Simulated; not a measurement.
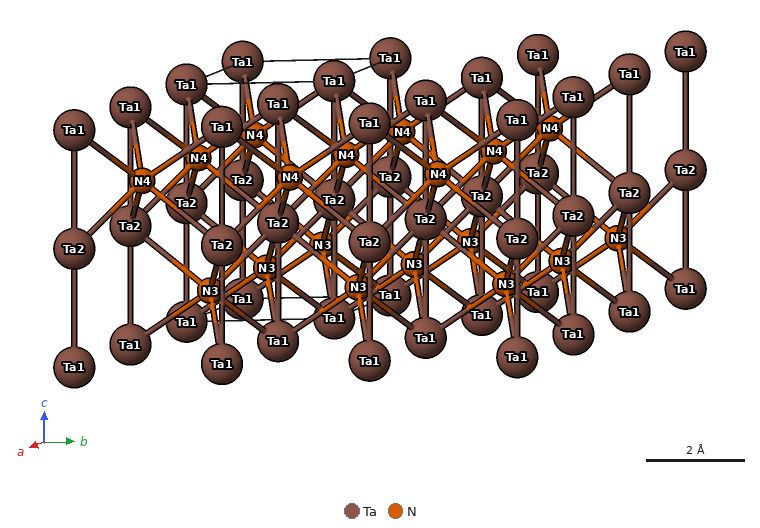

**Figure 1.** The structure (ball-and-stick view of the cell of the calculation, repeated 3 × 3 × 1, seen slightly off an axis; atoms are numbered from 1 in the order of the input). An atom can appear more than once, as a periodic image.

# Two runs on TaN

System: TaN (P6₃/mmc, 4 atoms in the cell).
Method of the first run: DFT LDA, scalar-relativistic, plane waves, PAW, no spin polarisation.

The structure derives from an entry of the Crystallography Open Database. Text and figures count atoms from 1; the logs count them from 0 in places.

**Input, the first run**
```yaml
crystal:
  lattice:
    - [3.0480018421, 0.0, 0.0]
    - [-1.5240009211, 2.639647026, 0.0]
    - [0.0, 0.0, 4.9179997798]
  atoms:
    - { symbol: Ta, position: [0.0, 0.0, 0.0] }
    - { symbol: Ta, position: [0.0, 0.0, 0.5] }
    - { symbol: "N", position: [0.3333333333, 0.6666666667, 0.25] }
    - { symbol: "N", position: [0.6666666667, 0.3333333333, 0.75] }
basis:
  ecutwfc: 420
  ecutrho_ratio: 4
kpoints:
  mp_grid: { grid: [12, 12, 8] }
hamiltonian:
  xc: lda
scf:
  occupations: { method: gaussian, width: 0.05 }
output:
  forces: true
  stress: true
  eigenvalues: true
```

Launched with:
```bash
dft run input.yaml --threads 4 --pin off --max-ram 9216MiB --backend cpu --events-out ev --progress --plain --runs-dir out
```

Hardware: 4 threads of Arm Neoverse V2, 24 GiB of memory available, shared host.

**Output, shortened to warnings, some set-up lines, iterations and results (the first run)**
```
Basis set: ecut = 420 eV, 785 PW (Γ)
Symmetry: 24 space group operations
k-points: 95 of 1152
Initial density: superposition of atomic densities (neutral atoms: chi_scale 0, normalization atom), corrected by the library's trained network
[...]
SCF iter   1: F=—  HF=-20115.517801 eV  |F-HF|=—  |Δ(HF+E_count)|=         —  Δρ=1.91e-2  dr2=8.34e-2  ethr=1.77e-3  ⟨swp⟩=6.0  Hψ=9807  notcnv=0
SCF iter   2: F=—  HF=-20115.498452 eV  |F-HF|=—  |Δ(HF+E_count)|=   1.93e-2  Δρ=9.28e-3  dr2=1.52e-2  ethr=2.32e-4  ⟨swp⟩=7.0  Hψ=15365  notcnv=0  defer=59
SCF iter   3: F=—  HF=-20115.494143 eV  |F-HF|=—  |Δ(HF+E_count)|=   4.31e-3  Δρ=2.82e-3  dr2=1.66e-3  ethr=4.21e-5  ⟨swp⟩=1.0  Hψ=3235  notcnv=0  defer=85
SCF iter   4: F=—  HF=-20115.493714 eV  |F-HF|=—  |Δ(HF+E_count)|=   4.29e-4  Δρ=2.61e-4  dr2=1.03e-5  ethr=4.62e-6  ⟨swp⟩=2.1  Hψ=3011  notcnv=0  defer=85
SCF iter   5: F=—  HF=-20115.493715 eV  |F-HF|=—  |Δ(HF+E_count)|=   6.92e-7  Δρ=7.48e-5  dr2=2.39e-6  ethr=2.87e-8  ⟨swp⟩=2.0  Hψ=3661  notcnv=0  defer=85
SCF iter   6: F=-20115.493714 eV  HF=-20115.493714 eV  |F-HF|=6.02e-9  |Δ(HF+E_count)|=   5.63e-7  Δρ=5.24e-6  dr2=1.10e-8  ethr=2.78e-10  ⟨swp⟩=7.6  Hψ=10794  notcnv=0
SCF 1 converged in 6 iterations: F = -20115.493714 eV  dr2 = 1.10e-8
SCF converged after 6 iterations
Free energy (F): -20115.493714 eV
Harris-Foulkes:  -20115.493714 eV  (|F-HF|=6.02e-9)
Internal energy: -20115.490443 eV  (E = F + TS)
E sigma→0 (E₀):  -20115.492079 eV
Entropy (-TS):   -0.003271 eV (-0.818 meV/atom)
Fermi energy:    22.547264 eV
--- Per-component energies (eV) ---
  E_band       = -44.978645
  E_kinetic    = 1020.311113
  E_local      = -1163.396462  (includes V_loc(G=0)·N_el)
  E_nonlocal   = 139.322344
  E_hartree    = 405.558818
  E_xc         = -560.910990
  E_vxc        = -570.702430  (∫ρ·V_xc dr)
  E_paw        = -16538.428534  (= ΣΔE_a)
  E_vpaw       = -281.631074  (= ΣTr[D̂ρ^β])
  E_aug_tail   = 0.000527  (compensation charges beyond the density's cutoff)
  E_ewald      = -3418.625153
  E_core_change = 0.677894  (= ΣΔE_core)
  E_smearing   = -0.003271  (= −TS)
  E_closure    = 0.000000  (closes the sum)
  Σ components = -20115.493714   (vs F -20115.493714, Δ=0.00e0)
--- Forces (eV/Å), atoms counted from 1 ---
  atom   1  Ta     0.00000000     0.00000000     0.00000000
  atom   2  Ta     0.00000000    -0.00000000     0.00000000
  atom   3  N      0.00000000     0.00000000     0.00000000
  atom   4  N     -0.00000000    -0.00000000     0.00000000
  max |Σ_I F_I| component: 7.40e-17 eV/Å
--- Stress (GPa, compression-positive) ---
       13.742803      -0.000000       0.000000
       -0.000000      13.742803       0.000000
        0.000000       0.000000      95.167139
  P = ⅓ Tr σ = 40.8842 GPa (408.842 kbar)
```

The input of the second run differs as follows (lines with − go, lines with + come):
```diff
-    - { symbol: Ta, position: [0.0, 0.0, 0.0] }
-    - { symbol: Ta, position: [0.0, 0.0, 0.5] }
+    - { symbol: Ta, position: [0.0, 0.0, 0.0], spin: 2.0 }
+    - { symbol: Ta, position: [0.0, 0.0, 0.5], spin: 2.0 }
+  populations: true
+magnetization:
+  spin_polarized: true
```

What does this change do to the results?

The energy is the same within 0.01 meV per atom. With spin allowed, the absolute moment of the cell comes to 0.00 μB. The SCF takes 10 iterations against 6. The two runs start from different initial densities, which also moves the count.

**Output, shortened to warnings, some set-up lines, iterations and results (the second run)**
```
WARN: the starting moments were not kept: the SCF closed with an absolute magnetisation of 1.6e-6 μB, where they sum to 4 μB in size (2 sites). That is at most 0.1 of that sum. Measured as dr2_m measures the in/out step, that magnetisation stands 2.5e-13 eV from none, at or under the dr2_threshold of 1.0e-7 eV: it is no larger than a step whose dr2_m would equal this threshold. The system may …
Basis set: ecut = 420 eV, 785 PW (Γ)
Symmetry: 24 space group operations
k-points: 95 of 1152
Initial density: superposition of atomic densities (chi_scale 0.1, normalization cell, long waves kept (reshape's long-wave potential 0.00 eV rms))
[...]
SCF iter   1: F=—  HF=-20115.427026 eV  |F-HF|=—  |Δ(HF+E_count)|=         —  Δρ=6.66e-2 (↑6.66e-2 ↓6.46e-2)  dr2=1.72e0  dr2_m=1.16e0  M=0.322 μB ∫|m|=0.431 μB  β_m=0.30  …
SCF iter   2: F=—  HF=-20115.240480 eV  |F-HF|=—  |Δ(HF+E_count)|=   1.87e-1  Δρ=4.75e-2 (↑4.67e-2 ↓4.75e-2)  dr2=7.25e-1  dr2_m=6.22e-1  M=0.202 μB ∫|m|=0.299 μB  β_m=0.61  …
SCF iter   3: F=—  HF=-20115.507703 eV  |F-HF|=—  |Δ(HF+E_count)|=   2.67e-1  Δρ=8.91e-3 (↑6.93e-3 ↓8.91e-3)  dr2=6.48e-2  dr2_m=1.08e-2  M=0.047 μB ∫|m|=0.075 μB  β_m=0.70  …
SCF iter   4: F=—  HF=-20115.493362 eV  |F-HF|=—  |Δ(HF+E_count)|=   1.43e-2  Δρ=2.12e-3 (↑2.12e-3 ↓1.79e-3)  dr2=6.23e-3  dr2_m=2.05e-4  M=-0.003 μB ∫|m|=0.007 μB  β_m=0.85  …
SCF iter   5: F=—  HF=-20115.493675 eV  |F-HF|=—  |Δ(HF+E_count)|=   3.12e-4  Δρ=5.73e-4 (↑5.73e-4 ↓4.91e-4)  dr2=2.42e-4  dr2_m=4.27e-5  M=-0.005 μB ∫|m|=0.005 μB  β_m=0.92  …
SCF iter   6: F=—  HF=-20115.493707 eV  |F-HF|=—  |Δ(HF+E_count)|=   3.20e-5  Δρ=1.05e-4 (↑9.89e-5 ↓1.05e-4)  dr2=1.37e-5  dr2_m=1.32e-7  M=-0.000 μB ∫|m|=0.000 μB  β_m=0.96  …
SCF iter   7: F=—  HF=-20115.493714 eV  |F-HF|=—  |Δ(HF+E_count)|=   7.61e-6  Δρ=2.40e-5 (↑2.40e-5 ↓1.88e-5)  dr2=4.13e-7  dr2_m=3.99e-8  M=0.000 μB ∫|m|=0.000 μB  β_m=0.98  …
SCF iter   8: F=—  HF=-20115.493714 eV  |F-HF|=—  |Δ(HF+E_count)|=   1.53e-8  Δρ=5.48e-6 (↑3.00e-6 ↓5.48e-6)  dr2=2.41e-8  dr2_m=9.96e-10  M=0.000 μB ∫|m|=0.000 μB  β_m=0.99  …
SCF iter   9: F=—  HF=-20115.493714 eV  |F-HF|=—  |Δ(HF+E_count)|=  3.42e-10  Δρ=6.48e-7 (↑5.93e-7 ↓6.48e-7)  dr2=4.42e-10  dr2_m=2.94e-11  M=0.000 μB ∫|m|=0.000 μB  β_m=1.00 …
SCF iter  10: F=-20115.493714 eV  HF=-20115.493714 eV  |F-HF|=7.28e-12  |Δ(HF+E_count)|=  1.82e-11  Δρ=1.54e-7 (↑1.19e-7 ↓1.54e-7)  dr2=1.75e-11  dr2_m=1.26e-12  M=0.000 μB …
SCF 1 converged in 10 iterations: F = -20115.493714 eV  dr2 = 1.75e-11
WARN: the starting moments were not kept: the SCF closed with an absolute magnetisation of 1.6e-6 μB, where they sum to 4 μB in size (2 sites). That is at most 0.1 of that sum. Measured as dr2_m measures the in/out step, that magnetisation stands 2.5e-13 eV from none, at or under the dr2_threshold …
SCF converged after 10 iterations
Magnetization: 0.0000 μB (18.0000 up, 18.0000 down)
Absolute magnetization: 0.0000 μB (∫|ρ↑−ρ↓|, with the PAW one-centre terms)
Spin contamination: 0.0000 ħ² per cell (⟨S²⟩ above its minimum at these occupations)
Per-site moments (μB) at R_I (Å): [(3.0321412826410283e-7, 0.8855253722253731), (3.032141282701581e-7, 0.8855253722253731), (1.5215789169899118e-7, 0.8855253722253731), (1.5215789167297917e-7, 0.8855253722253731)]
Free energy (F): -20115.493714 eV
Harris-Foulkes:  -20115.493714 eV  (|F-HF|=7.28e-12)
Internal energy: -20115.490443 eV  (E = F + TS)
E sigma→0 (E₀):  -20115.492079 eV
Entropy (-TS):   -0.003271 eV (-0.818 meV/atom)
Fermi energy:    22.547265 eV
--- Per-component energies (eV) ---
  E_band       = -44.978475
  E_kinetic    = 1020.310964
  E_local      = -1163.396144  (includes V_loc(G=0)·N_el)
  E_nonlocal   = 139.322184
  E_hartree    = 405.558806
  E_xc         = -560.910986
  E_vxc        = -570.702404  (∫ρ·V_xc dr)
[...]
```

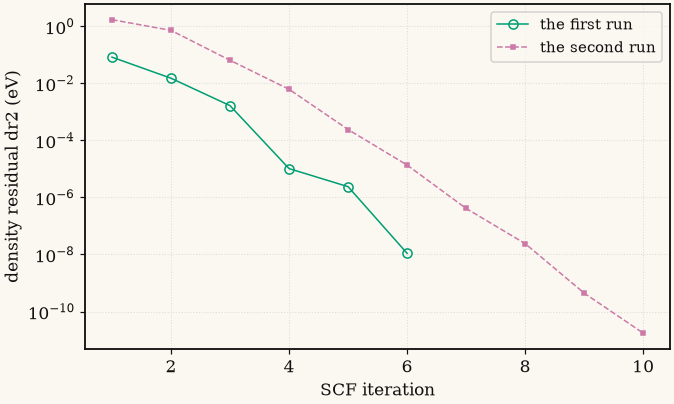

**Figure 2.** Convergence of the two runs: density residual dr2 against the SCF iteration. The first run takes 6 iterations in all, and the second run takes 10.

**The two runs side by side**

```tsv
quantity	the first run	the second run
outcome	converged	converged
free energy per atom (eV)	−5028.8734	−5028.8734
energy per atom, smearing taken to zero (eV)	−5028.8730	−5028.8730
gap on the mesh (eV)	0.00	0.00
pressure (GPa)	40.88	40.88
largest force (eV/Å)	0.000	0.000
SCF iterations	6	10
irreducible k-points	95	95
plane waves at Γ	785	785
net moment of the cell (μB)	–	0.00
absolute moment of the cell (μB)	–	0.00
wall time (shared host)	1.4 s	3.3 s
```

For both runs: Spin–orbit coupling is left out, which matters for Ta. For the second run: Warnings: starting moments were lost or changed.
